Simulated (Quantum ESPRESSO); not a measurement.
**Al: fields calculation**

- system: Al (P-1, 1 atom in the cell)
- method: Kohn-Sham DFT of a periodic cell, LDA, PseudoDojo 0.4.1 SR LDA standard, no spin polarisation (Quantum ESPRESSO 7.5)

The structure derives from a Materials Project entry.

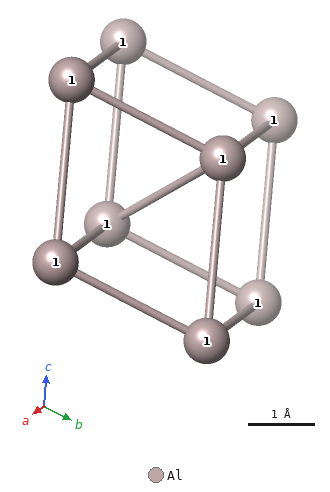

The structure as given in the input (ball-and-stick view of the cell of the calculation, seen slightly off an axis; atoms are numbered from 1 in the order of the input). An atom can appear more than once, as a periodic image. Near neighbours in the periodic cell (some may lie outside the picture): Al has 8 Al at 2.65 to 2.82 Å.

**Key numbers**

- outcome: converged
- space group (tolerance 0.01 Å): P-1 (2)
- electrons treated: 3
- free energy: −64.1942 eV
- Fermi energy: 8.039 eV
- gap on the k-point mesh: none (metallic)
- pressure: 0.29 GPa
- largest force (length of the vector): under 0.001 eV/Å
- hardware: 1 thread of Intel Xeon (Sapphire Rapids), 16 GiB of memory available, shared host
- wall time: 27 s
- peak memory: 0.07 GiB

**Remarks**

Settings noted for this run: smearing set to tetrahedra (from gaussian); width removed. Notes on the run: BEWARE:  force calculation with tetrahedra (not recommanded); BEWARE: stress calculation with tetrahedra (not recommanded).

**The input**
```
&CONTROL
  calculation = 'scf'
  prefix = 'pwscf'
  outdir = './tmp'
  pseudo_dir = './pseudo'
  tprnfor = .true.
  tstress = .true.
  disk_io = 'low'
/
&SYSTEM
  ibrav = 0
  nat = 1
  ntyp = 1
  ecutwfc = 44
  nbnd = 6
  occupations = 'tetrahedra'
/
&ELECTRONS
  conv_thr = 2d-10
  electron_maxstep = 120
  mixing_beta = 0.5
/
ATOMIC_SPECIES
Al    26.9815 Al.upf
CELL_PARAMETERS angstrom
  -1.5759003900    1.6569236100    1.6579838500
   1.4794763400   -1.5976414500    1.5022776300
   1.6144548200    1.6361958800   -1.5987016800
ATOMIC_POSITIONS angstrom
Al     0.0000000000    0.0000000000    0.0000000000
K_POINTS automatic
11 12 12 0 0 0
```

**File pp_density.in**
```
&INPUTPP
  prefix = 'pwscf'
  outdir = './tmp'
  filplot = 'density.dat'
  plot_num = 0
/
&PLOT
  nfile = 1
  filepp(1) = 'density.dat'
  iflag = 3
  output_format = 6
  fileout = 'density.cube'
/
```

**File pp_potential.in**
```
&INPUTPP
  prefix = 'pwscf'
  outdir = './tmp'
  filplot = 'potential.dat'
  plot_num = 11
/
&PLOT
  nfile = 1
  filepp(1) = 'potential.dat'
  iflag = 3
  output_format = 6
  fileout = 'potential.cube'
/
```

**File pp_elf.in**
```
&INPUTPP
  prefix = 'pwscf'
  outdir = './tmp'
  filplot = 'elf.dat'
  plot_num = 8
/
&PLOT
  nfile = 1
  filepp(1) = 'elf.dat'
  iflag = 3
  output_format = 6
  fileout = 'elf.cube'
/
```

**File pp_potential_ks.in**
```
&INPUTPP
  prefix = 'pwscf'
  outdir = './tmp'
  filplot = 'potential_ks.dat'
  plot_num = 1
/
&PLOT
  nfile = 1
  filepp(1) = 'potential_ks.dat'
  iflag = 3
  output_format = 6
  fileout = 'potential_ks.cube'
/
```

Run as:
```bash
OMP_NUM_THREADS=1 pw.x -in pw.in > pw.out
OMP_NUM_THREADS=1 pp.x -in pp_density.in > pp_density.out
OMP_NUM_THREADS=1 pp.x -in pp_potential.in > pp_potential.out
OMP_NUM_THREADS=1 pp.x -in pp_elf.in > pp_elf.out
OMP_NUM_THREADS=1 pp.x -in pp_potential_ks.in > pp_potential_ks.out
```

**The program's output**
```
This program is part of the open-source Quantum ESPRESSO suite
     for quantum simulation of materials; please cite
         "P. Giannozzi et al., J. Phys.:Condens. Matter 21 395502 (2009);
         "P. Giannozzi et al., J. Phys.:Condens. Matter 29 465901 (2017);
         "P. Giannozzi et al., J. Chem. Phys. 152 154105 (2020);
          URL
     in publications or presentations arising from this work. More details at

     Message from routine iosys:
     BEWARE:  force calculation with tetrahedra (not recommanded)
     Message from routine iosys:
     BEWARE: stress calculation with tetrahedra (not recommanded)
     Message from routine setup:
     using ibrav=0 with symmetry is DISCOURAGED, use correct ibrav instead

     G-vector sticks info
     --------------------
     sticks:   dense  smooth     PW     G-vecs:    dense   smooth      PW
     Sum         353     353    131                 4269     4269     999

     Using Slab Decomposition

     bravais-lattice index     =            0
     lattice parameter (alat)  =       5.3375  a.u.
     unit-cell volume          =     108.4872 (a.u.)^3
     number of atoms/cell      =            1
     number of atomic types    =            1
     number of electrons       =         3.00
     number of Kohn-Sham states=            6
     kinetic-energy cutoff     =      44.0000  Ry
     charge density cutoff     =     176.0000  Ry
     scf convergence threshold =      2.0E-10
     mixing beta               =       0.5000
     number of iterations used =            8  plain     mixing
     Exchange-correlation= SLA  PW   NOGX NOGC
                           (   1   4   0   0   0   0   0)

     celldm(1)=   5.337521  celldm(2)=   0.000000  celldm(3)=   0.000000
     celldm(4)=   0.000000  celldm(5)=   0.000000  celldm(6)=   0.000000

     crystal axes: (cart. coord. in units of alat)
               a(1) = (  -0.557941   0.586627   0.587002 )
               a(2) = (   0.523802  -0.565638   0.531875 )
               a(3) = (   0.571591   0.579288  -0.566013 )

     reciprocal axes: (cart. coord. in units 2 pi/alat)
               b(1) = (  0.016890  0.841684  0.878480 )
               b(2) = (  0.942025 -0.027645  0.923014 )
               b(3) = (  0.902724  0.846917  0.011656 )

     PseudoPot. # 1 for Al read from file:
     Al.upf
     Pseudo is Norm-conserving + core correction, Zval =  3.0
     Generated using ONCVPSP code by D. R. Hamann
     Using radial grid of 1854 points,  6 beta functions with:
                l(1) =   0
                l(2) =   0
                l(3) =   1
                l(4) =   1
                l(5) =   2
                l(6) =   2

     atomic species   valence    mass     pseudopotential
     Al                3.00    26.98150     Al( 1.00)

      2 Sym. Ops., with inversion, found

   Cartesian axes

     site n.     atom                  positions (alat units)
         1        Al     tau(   1) = (   0.0000000   0.0000000   0.0000000  )

     number of k points=   794 (tetrahedron method)

     Number of k-points >= 100: set verbosity='high' to print them.

     Dense  grid:     4269 G-vectors     FFT dimensions: (  24,  24,  24)

     Initial potential from superposition of free atoms

     starting charge       2.9978, renormalised to       3.0000
     Starting wfcs are    4 randomized atomic wfcs +    2 random wfcs

     Self-consistent Calculation

     iteration #  1     ecut=    44.00 Ry     beta= 0.50
     Davidson diagonalization with overlap
     ethr =  1.00E-02,  avg # of iterations =  6.2

     Threshold (ethr) on eigenvalues was too large:
     Diagonalizing with lowered threshold

     Davidson diagonalization with overlap
     ethr =  1.83E-04,  avg # of iterations =  3.1

     total energy              =      -4.71845768 Ry
     estimated scf accuracy    <       0.00539042 Ry

     iteration #  2     ecut=    44.00 Ry     beta= 0.50
     Davidson diagonalization with overlap
     ethr =  1.80E-04,  avg # of iterations =  1.0

     total energy              =      -4.71810392 Ry
     estimated scf accuracy    <       0.00112460 Ry

     iteration #  3     ecut=    44.00 Ry     beta= 0.50
     Davidson diagonalization with overlap
     ethr =  3.75E-05,  avg # of iterations =  1.9

     total energy              =      -4.71818134 Ry
     estimated scf accuracy    <       0.00000103 Ry

     iteration #  4     ecut=    44.00 Ry     beta= 0.50
     Davidson diagonalization with overlap
     c_bands:  1 eigenvalues not converged
     ethr =  3.44E-08,  avg # of iterations =  4.5

     total energy              =      -4.71818338 Ry
     estimated scf accuracy    <       0.00000001 Ry

     iteration #  5     ecut=    44.00 Ry     beta= 0.50
     Davidson diagonalization with overlap
     ethr =  4.91E-10,  avg # of iterations =  2.1

     total energy              =      -4.71818353 Ry
     estimated scf accuracy    <          1.7E-09 Ry

     iteration #  6     ecut=    44.00 Ry     beta= 0.50
     Davidson diagonalization with overlap
     ethr =  5.59E-11,  avg # of iterations =  1.3

     End of self-consistent calculation

     Number of k-points >= 100: set verbosity='high' to print the bands.

     the Fermi energy is     8.0385 ev

!    total energy              =      -4.71818350 Ry
     estimated scf accuracy    <          1.2E-11 Ry

     The total energy is the sum of the following terms:
     one-electron contribution =       2.96112781 Ry
     hartree contribution      =       0.00569815 Ry
     xc contribution           =      -2.23778970 Ry
     ewald contribution        =      -5.44721977 Ry

     convergence has been achieved in   6 iterations

     Forces acting on atoms (cartesian axes, Ry/au):

     atom    1 type  1   force =     0.00000000    0.00000000    0.00000000

     Total force =     0.000000     Total SCF correction =     0.000000

     Computing stress (Cartesian axis) and pressure

          total   stress  (Ry/bohr**3)                   (kbar)     P=        2.85
  -0.00005775  -0.00009422   0.00016025           -8.50      -13.86       23.57
  -0.00009422   0.00014053  -0.00014562          -13.86       20.67      -21.42
   0.00016025  -0.00014562  -0.00002456           23.57      -21.42       -3.61

=------------------------------------------------------------------------------=
   JOB DONE.
=------------------------------------------------------------------------------=
```

**File pp_density.out**
```
This program is part of the open-source Quantum ESPRESSO suite
     for quantum simulation of materials; please cite
         "P. Giannozzi et al., J. Phys.:Condens. Matter 21 395502 (2009);
         "P. Giannozzi et al., J. Phys.:Condens. Matter 29 465901 (2017);
         "P. Giannozzi et al., J. Chem. Phys. 152 154105 (2020);
          URL
     in publications or presentations arising from this work. More details at

     ./tmp/pwscf.save/

     IMPORTANT: XC functional enforced from input :
     Exchange-correlation= PW
                           (   1   4   0   0   0   0   0)
     Any further DFT definition will be discarded
     Please, verify this is what you really want

     G-vector sticks info
     --------------------
     sticks:   dense  smooth     PW     G-vecs:    dense   smooth      PW
     Sum         353     353    131                 4269     4269     999

     Using Slab Decomposition

     Calling punch_plot, plot_num =   0
     Writing data to file  density.dat
     Reading data from file  density.dat

     Writing data to be plotted to file density.cube
     Plot Type: 3D                     Output format: Gaussian cube

=------------------------------------------------------------------------------=
   JOB DONE.
=------------------------------------------------------------------------------=
```

**File pp_potential.out**
```
This program is part of the open-source Quantum ESPRESSO suite
     for quantum simulation of materials; please cite
         "P. Giannozzi et al., J. Phys.:Condens. Matter 21 395502 (2009);
         "P. Giannozzi et al., J. Phys.:Condens. Matter 29 465901 (2017);
         "P. Giannozzi et al., J. Chem. Phys. 152 154105 (2020);
          URL
     in publications or presentations arising from this work. More details at

     ./tmp/pwscf.save/

     IMPORTANT: XC functional enforced from input :
     Exchange-correlation= PW
                           (   1   4   0   0   0   0   0)
     Any further DFT definition will be discarded
     Please, verify this is what you really want

     G-vector sticks info
     --------------------
     sticks:   dense  smooth     PW     G-vecs:    dense   smooth      PW
     Sum         353     353    131                 4269     4269     999

     Using Slab Decomposition

     Calling punch_plot, plot_num =  11
     Writing data to file  potential.dat
     Reading data from file  potential.dat

     Writing data to be plotted to file potential.cube
     Plot Type: 3D                     Output format: Gaussian cube

=------------------------------------------------------------------------------=
   JOB DONE.
=------------------------------------------------------------------------------=
```

**File pp_potential_ks.out**
```
This program is part of the open-source Quantum ESPRESSO suite
     for quantum simulation of materials; please cite
         "P. Giannozzi et al., J. Phys.:Condens. Matter 21 395502 (2009);
         "P. Giannozzi et al., J. Phys.:Condens. Matter 29 465901 (2017);
         "P. Giannozzi et al., J. Chem. Phys. 152 154105 (2020);
          URL
     in publications or presentations arising from this work. More details at

     ./tmp/pwscf.save/

     IMPORTANT: XC functional enforced from input :
     Exchange-correlation= PW
                           (   1   4   0   0   0   0   0)
     Any further DFT definition will be discarded
     Please, verify this is what you really want

     G-vector sticks info
     --------------------
     sticks:   dense  smooth     PW     G-vecs:    dense   smooth      PW
     Sum         353     353    131                 4269     4269     999

     Using Slab Decomposition

     Calling punch_plot, plot_num =   1
     Writing data to file  potential_ks.dat
     Reading data from file  potential_ks.dat

     Writing data to be plotted to file potential_ks.cube
     Plot Type: 3D                     Output format: Gaussian cube

=------------------------------------------------------------------------------=
   JOB DONE.
=------------------------------------------------------------------------------=
```

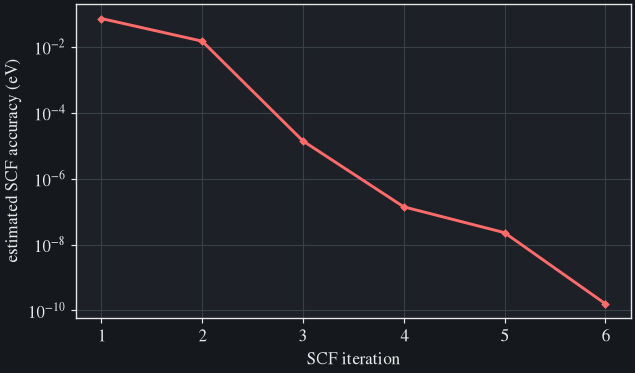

Convergence of the self-consistent field: estimated SCF accuracy against the iteration. The field takes 6 iterations in all.
